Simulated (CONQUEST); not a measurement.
**Single-point calculation at one volume of an equation of state, with input and output: RbCl**

RbCl (Pm-3m, 2 atoms in the cell), computed with Kohn-Sham DFT of a periodic cell, PBE, PseudoDojo NC PBE, no spin polarisation (CONQUEST 1.3).

The structure derives from a Materials Project entry. It belongs to a series of runs on one base structure; here: volume scaled by 0.94.

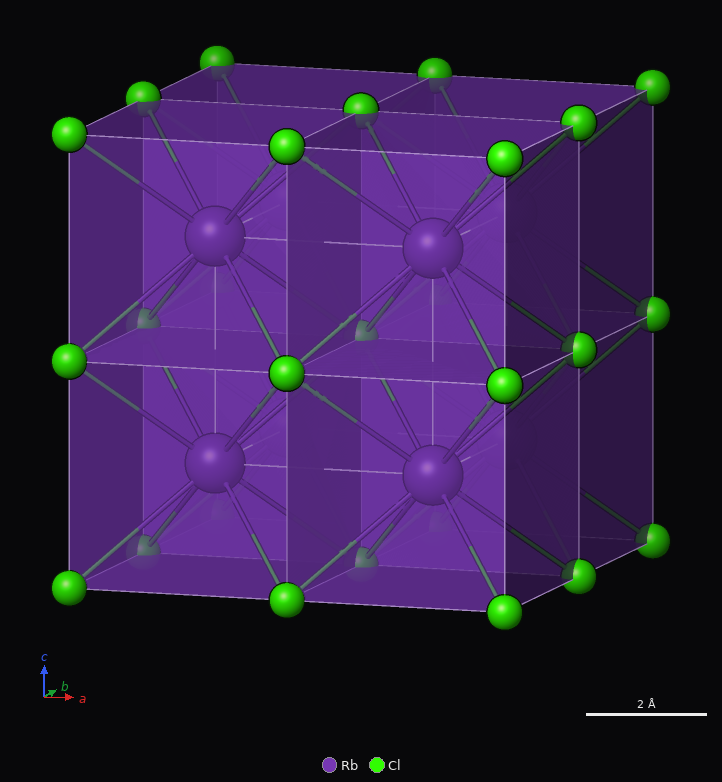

**Figure 1.** The input geometry (polyhedral view of the cell of the calculation, seen slightly off an axis; polyhedra are completed across the faces of the cell).

Summary

| quantity | value |
| --- | --- |
| outcome | converged |
| space group (tolerance 0.01 Å) | Pm-3m (221) |
| electrons treated | 16 |
| free energy | −1186.5189 eV |
| Fermi energy | −4.914 eV |
| gap on the k-point mesh | 5.30 eV |
| pressure | 2.18 GPa |
| largest force (length of the vector) | under 0.001 eV/Å |
| hardware | 1 thread of Intel Xeon (Granite Rapids), 64 GiB of memory available, shared host |
| wall time | 43 s |
| peak memory | 0.72 GiB |

The input
```
IO.Title RbCl
IO.Coordinates coords.dat
IO.FractionalAtomicCoords T
IO.Iprint 2
IO.Iprint_init 1
General.NumberOfSpecies 2
General.PseudopotentialType hamann
AtomMove.TypeOfRun static
AtomMove.FullStress T
Grid.PointsAlongX 40
Grid.PointsAlongY 40
Grid.PointsAlongZ 40
DM.SolutionMethod diagon
Diag.MPMesh T
Diag.GammaCentred T
Diag.MPMeshX 7
Diag.MPMeshY 7
Diag.MPMeshZ 7
Diag.kT 0.00183747
minE.SCTolerance 1e-6
SC.MaxIters 100
IO.AtomChargeOutput T
%block ChemicalSpeciesLabel
1 85.470 Rb
2 35.450 Cl
%endblock
```

Launched with:
```bash
Conquest
```

Log
```
Simulation cell dimensions:     7.2861 a0 x     7.2861 a0 x     7.2861 a0

      Atomic coordinates (a0)
         Atom         X         Y         Z  Species
            1    0.0000    0.0000    0.0000        1
            2    3.6430    3.6430    3.6430        2

         Monkhorst-Pack mesh:   7 x   7 x   7 gamma-centred
        This calculation includes non-local pseudopotentials,
         with a maximum core radius of     11.82540768

    Job title: RbCl
    Job to be run: static calculation

    Ground state search:
      Support functions represented with PAO basis
      1:1 PAO to SF mapping
      Non-spin-polarised electrons
      Solving for the K matrix using diagonalisation
      Using Fermi-Dirac smearing

    Integration grid size:     40 x   40 x   40

    Integration grid spacing:  0.182 a0 x 0.182 a0 x 0.182 a0

    Number of species:  2
    --------------------------------------------------------
    |   #  mass (au)  Charge (e)  SF Rad (a0)  NSF  Label  |
    --------------------------------------------------------
    |   1     85.470       9.000       12.022   14  Rb     |
    |   2     35.450       7.000        5.829   13  Cl     |
    --------------------------------------------------------
          SCF tolerance:                 0.00000100
          SCF iterations:               100

    The functional used will be GGA PBE96

           radial cut-off to be used is taken to be max PAO cut-off radius for this species:   11.825408

           greatest ang. mom. for making density from PAOs:  2

           radial cut-off to be used is taken to be max PAO cut-off radius for this species:    5.590663

           greatest ang. mom. for making density from PAOs:  2
    Minimum blocs/proc is     1000. Maximum blocs/proc is     1000
    set_atom_dens: In set_atomic_density, electrons :      16.000000000000
 matrix_size & matrix_size_padH =           27          27

    Screened ion int: energy:     -31.606369982398 Ha

    new_SC_potl: Starting.  Tolerance:  0.10000E-05

    PulayMixSC: Starting Pulay mixing, A_up =  0.500 A_dn =  0.500
    PulayMixSC: Spin non-polarised calculation.
          Harris-Foulkes Energy            :       -43.613309140042027 Ha
          (TS=0 as O(N) or entropic contribution is negligible)
          DFT Total Energy                 :       -43.594176707338590 Ha
          Total number of electrons        :        16.000000000000032
    PulayMixSC: Pulay iteration     1 residual:              0.26444E-02
          Harris-Foulkes Energy            :       -43.603841311023018 Ha
          (TS=0 as O(N) or entropic contribution is negligible)
          DFT Total Energy                 :       -43.603660719229488 Ha
          Total number of electrons        :        16.000004726337874
    PulayMixSC: Pulay iteration     2 residual:              0.11318E-02
          Harris-Foulkes Energy            :       -43.603748488199976 Ha
          (TS=0 as O(N) or entropic contribution is negligible)
          DFT Total Energy                 :       -43.603748232369881 Ha
          Total number of electrons        :        16.000007575223147
    PulayMixSC: Pulay iteration     3 residual:              0.59234E-03
          Harris-Foulkes Energy            :       -43.603766017293722 Ha
          (TS=0 as O(N) or entropic contribution is negligible)
          DFT Total Energy                 :       -43.603764680955706 Ha
          Total number of electrons        :        16.000012311815095
    PulayMixSC: Pulay iteration     4 residual:              0.60945E-04
          Harris-Foulkes Energy            :       -43.603765185910802 Ha
          (TS=0 as O(N) or entropic contribution is negligible)
          DFT Total Energy                 :       -43.603765187416847 Ha
          Total number of electrons        :        16.000013356342556
    PulayMixSC: Pulay iteration     5 residual:              0.18430E-05
          Harris-Foulkes Energy            :       -43.603765188348859 Ha
          (TS=0 as O(N) or entropic contribution is negligible)
          DFT Total Energy                 :       -43.603765187868788 Ha
          Total number of electrons        :        16.000013498908562
    PulayMixSC: Pulay iteration     6 residual:              0.90700E-06
    PulayMixSC: Reached SCF tolerance of  0.90700E-06 after      6 iterations
      | Number of electrons      =        16.000013
      |* band energy as 2Tr[K.H] =        -9.624253514100387 Ha
      |  screened ion-ion energy =       -31.606369982398228 Ha
      |  Ha correction           =        -0.022457589751803 Ha
      |  XC correction           =        -2.350676218268438 Ha
      |* Harris-Foulkes energy   =       -43.603765188348859 Ha
      |* DFT total energy        =       -43.603765187868788 Ha
      |  estimated accuracy      =        -0.000000000480071 Ha

    force: Forces on atoms (Ha/a0)
    force:  Atom   X              Y              Z
    force:     1  -0.0000000000   0.0000000000  -0.0000000000
    force:     2  -0.0000000000  -0.0000000000  -0.0000000000

    force: Maximum force :        0.00000000(Ha/a0) on atom         1 in z direction
    force: Force Residual:        0.00000000 Ha/a0
    force: Total stress:         -2.18003026     0.00000000     0.00000000 GPa
                             0.00000000    -2.18003026     0.00000000
                             0.00000000     0.00000000    -2.18003026
    force: Average pressure:      2.18003026 GPa

    force: Finished force
    get_E_and_F: Change in energy during last step of electronic optimisation: -0.24381E-08

    BIBLIOGRAPHY: Please consider citing the following references in the conquest.bib file

    CONQUEST:         Bowler2002pt, Miyazaki2004, Nakata2020
    Basis:            Bowler2019
    DM:               Bowler:2006xr
    Pseudopotentials: Hamann2013, Bowler2019
    XC functional:    Perdew1996
```

File coords.dat
```
    7.2860696879     0.0000000000     0.0000000000
    0.0000000000     7.2860696879     0.0000000000
    0.0000000000     0.0000000000     7.2860696879
2
  0.0000000000   0.0000000000   0.0000000000 1 T T T
  0.5000000000   0.5000000000   0.5000000000 2 T T T
```

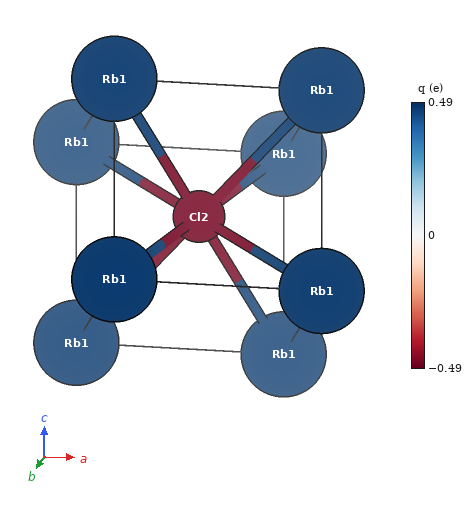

**Figure 2.** Mulliken charges, as the colour of each atom (ball-and-stick view of the cell of the calculation, seen at an oblique angle; atoms are numbered from 1 in the order of the input). By element: Rb +0.47 and Cl −0.47 e.
